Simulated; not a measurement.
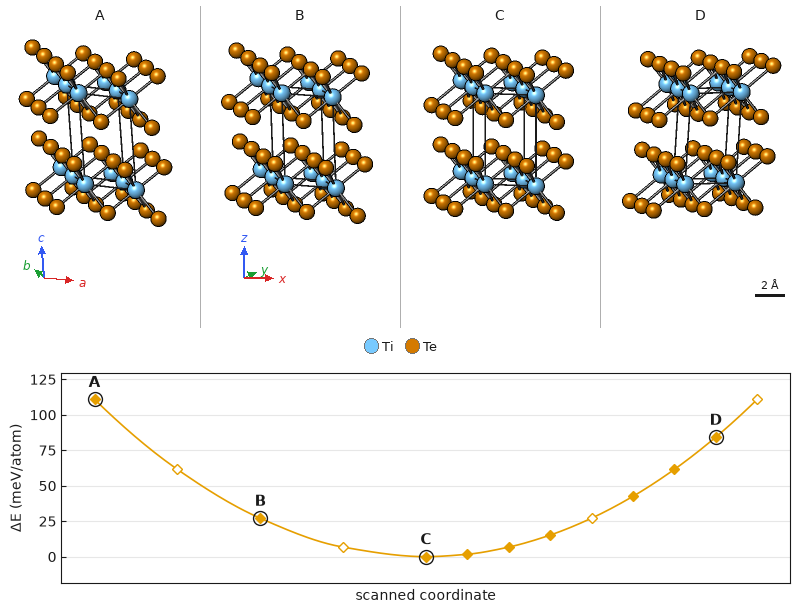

Frames of a one-coordinate scan of solid TiTe2 (P-3m1). x, y and z are the Cartesian axes of the input. Hollow markers are points alike by symmetry, not computed again. Style: ball-and-stick. Shown: the cell of the calculation, repeated 1 × 2 × 1 with one cell outlined, slightly off an axis.

These are results of DFT PBE, scalar-relativistic, plane waves, PAW, not measurements. Set-up: plane-wave cutoff 420 eV; k-point mesh 12 × 12 × 8; occupations gaussian; smearing width 0.15 eV; no spin polarisation. Energies (free energies at the smearing named) are counted from the cell as listed in its source, which wasn't relaxed.

Which coordinate changes from frame to frame?

Answer. The cell is strained in shear in the xz plane, with the atoms kept at their fractional coordinates. In the frames the strain is −0.15 (A), −0.075 (B), 0.00 (C), 0.1312 (D). The lowest computed point lies at the strain 0.00 (0.0 meV/atom). The unrelaxed reference is under a pressure of 0.9 GPa. The distortion takes the space group from P-3m1 to P-1. At the strain −0.15 the cell of the drawing goes a 3.777 → 3.788 Å, b 3.777 → 3.780 Å, c 6.498 → 6.516 Å, α 90.0° → 85.7°, β 90.0° → 98.6°, γ 120.0° → 120.1°.

Limits of the set-up: without a dispersion correction the spacing of layers or molecules that only dispersion holds together is unreliable.

Time and hardware: 9 of the runs behind this (PBE single point; inputs of 3 atoms) took 16 to 78 s of wall time each (median 48 s), on one thread of Arm Neoverse V2 or virtual AMD Turin (Zen 5). Launch command: `dft run input.yaml --threads 1 --pin off --max-ram 2560MiB --backend cpu --events-out ev --progress --plain --runs-dir out`. The hosts were shared, and the program was a development build.
